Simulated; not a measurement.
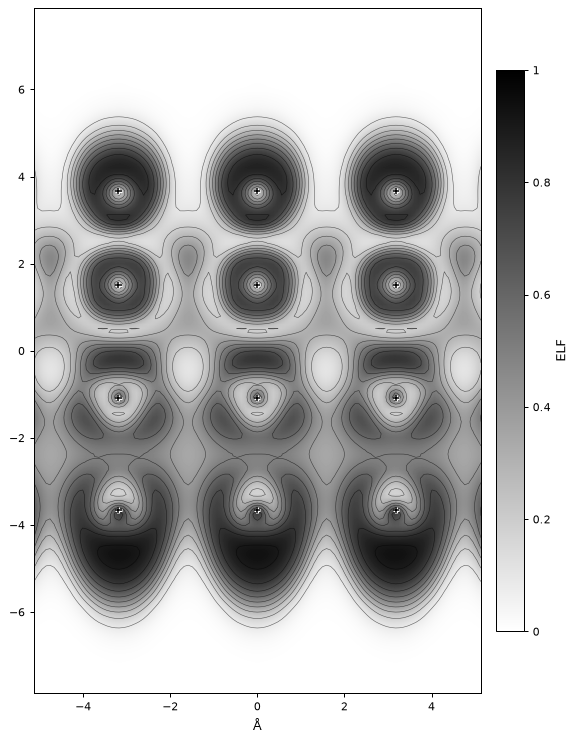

The electron localisation function on a plane through atoms (crosses mark nuclei in the plane).

Method: DFT PBEsol, scalar-relativistic, plane waves, PAW.

Candidates:
A. InP, a = 5.88 Å, b = 5.88 Å, c = 5.88 Å, α = 90.00°, β = 90.00°, γ = 90.00°. Space group F-43m.
B. Si$_{4}$Mo$_{2}$O (slab), a = 3.19 Å, b = 3.19 Å, c = 25.49 Å, α = 90.00°, β = 90.00°, γ = 90.00°. Relaxed with some atoms held in place (force components of up to 0.7 eV/Å remain on those); computed without spin polarisation.
C. C, a = 2.51 Å, b = 2.51 Å, c = 32.34 Å, α = 90.00°, β = 90.00°, γ = 120.00°. Space group R-3m; changed on purpose from its base cell (strain +0.0450 x Voigt [0, 0, 1, 0, 0, 0], atoms carried along); computed pressure about −17 GPa in this cell.

Question: Which system is this?

Answer: Candidate B: Si$_{4}$Mo$_{2}$O on the (010) plane of the calculation cell, a cut from vacuum to vacuum, which holds Si, Mo and O. Mo–O (2.15 Å): the ELF peaks at about 0.80 in the valence shell of O, 0.6 Å from its nucleus, and drops to about 0.20 between the two atoms: no shared electron pair shows on this line. Si–Mo (2.59 Å): the ELF peaks at about 0.80 in the valence shell of Si, 0.9 Å from its nucleus, and is about 0.40 at the midpoint.

Wall times: PBEsol cell relaxation (2 atoms), 15 s on one thread of Arm Neoverse N1; PBEsol single point (10 atoms), 23 s on 2 threads of Intel Xeon at 2.7 GHz; PBEsol relaxation (7 atoms), 1.8 min on one thread of Intel Xeon at 2.7 GHz. This isn't a like-for-like benchmark. The hosts were shared, so the times are rough. The program was a development build.
